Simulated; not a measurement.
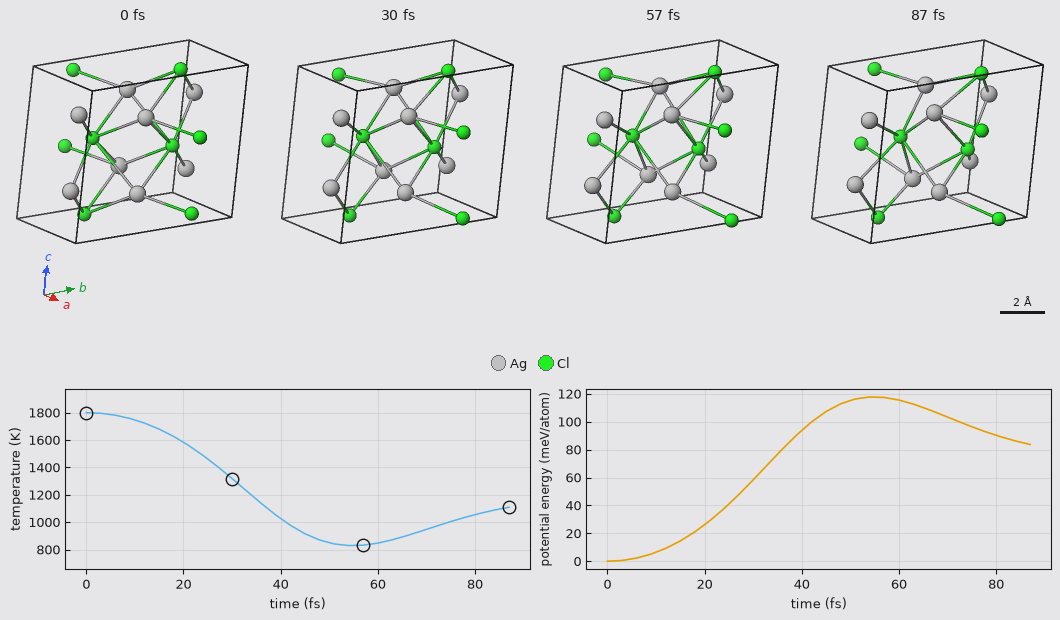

First-principles dynamics of a 16-atom cell of AgCl (set up in Cmcm), 87 fs long. Frames and the history of the run. A ball-and-stick model of the simulation cell, seen slightly off an axis. Bonds to atoms that aren't drawn are left out.

These are results of an electronic-structure code, DFT PBEsol, scalar-relativistic, plane waves, PAW, not measurements. Run with plane-wave cutoff 420 eV; k-point mesh 2 × 2 × 2; Fermi-Dirac smearing 0.155 eV; volume 1.06 times that of the reference cell; constant energy (NVE); velocities drawn for 1800 K; time step 3 fs.

Input
```yaml
crystal:
  lattice:
    - [1.9076035228, 5.6655757514, -4.0009987977]
    - [1.9076035228, 5.6655757514, 4.0009987977]
    - [7.6304140911, 0.0, 0.0]
  atoms:
    - { symbol: Ag, position: [0.7284446, 0.4784446, 0.1982777] }
    - { symbol: Ag, position: [0.2284446, 0.9784446, 0.1982777] }
    - { symbol: Ag, position: [0.7284446, 0.4784446, 0.6982777] }
    - { symbol: Ag, position: [0.2284446, 0.9784446, 0.6982777] }
    - { symbol: Ag, position: [0.7715554, 0.0215554, 0.3017223] }
    - { symbol: Ag, position: [0.2715554, 0.5215554, 0.3017223] }
    - { symbol: Ag, position: [0.7715554, 0.0215554, 0.8017223] }
    - { symbol: Ag, position: [0.2715554, 0.5215554, 0.8017223] }
    - { symbol: Cl, position: [0.50955127, 0.75955127, 0.432724365] }
    - { symbol: Cl, position: [0.00955127, 0.25955127, 0.432724365] }
    - { symbol: Cl, position: [0.50955127, 0.75955127, 0.932724365] }
    - { symbol: Cl, position: [0.00955127, 0.25955127, 0.932724365] }
    - { symbol: Cl, position: [0.99044873, 0.74044873, 0.067275635] }
    - { symbol: Cl, position: [0.49044873, 0.24044873, 0.067275635] }
    - { symbol: Cl, position: [0.99044873, 0.74044873, 0.567275635] }
    - { symbol: Cl, position: [0.49044873, 0.24044873, 0.567275635] }
basis:
  ecutwfc: 420
kpoints:
  mp_grid: { grid: [2, 2, 2], shift: [0.5, 0.5, 0.5] }
hamiltonian:
  xc: pbesol
scf:
  occupations: { method: fermi_dirac, width: 0.1551 }
  lower_state_search: "off"
  convergence: { dr2_threshold: 1.0e-07 }
output:
  forces: true
  stress: true
md:
  timestep: 3.0
  n_steps: 29
  ensemble: nve
  temperature: 1800.0
  initial_velocities: maxwell_boltzmann
  seed: 89934
```

Command:
```bash
dft run input.yaml --threads 4 --pin off --max-ram 5120MiB --backend cpu --events-out ev --progress --plain --runs-dir out
```

What happens in this trajectory?

Answer. The mean temperature in the second half is 941 K (standard deviation 95 K). The first frame carries almost no forces, so kinetic energy first flows into potential energy: the temperature drops from 1800 to 830 K within 54 fs, and without a thermostat its mean stays below the start. The potential energy still changes at the end, so equilibrium isn't shown. The potential energy in the second half lies on average 104 meV per atom above the first frame. The mean pressure there is −0.4 GPa. Root-mean-square distances from the starting positions over the second half, with the common drift of all atoms taken out: Cl 0.45 Å, Ag 0.37 Å. The run lasts only 87 fs, too short to tell vibration from diffusion. The total energy stays between −0.018 and 0.16 meV per atom of its start. A straight-line fit has a slope that amounts to +0.071 meV per atom over 87 fs (under 0.1 % of the mean kinetic energy), and the ripple about it is 0.1 % of the kinetic energy's fluctuation. With a drift under 2 % and a ripple under 7 %, the integration is accurate.

The run took about 12 core-minutes on a shared host.
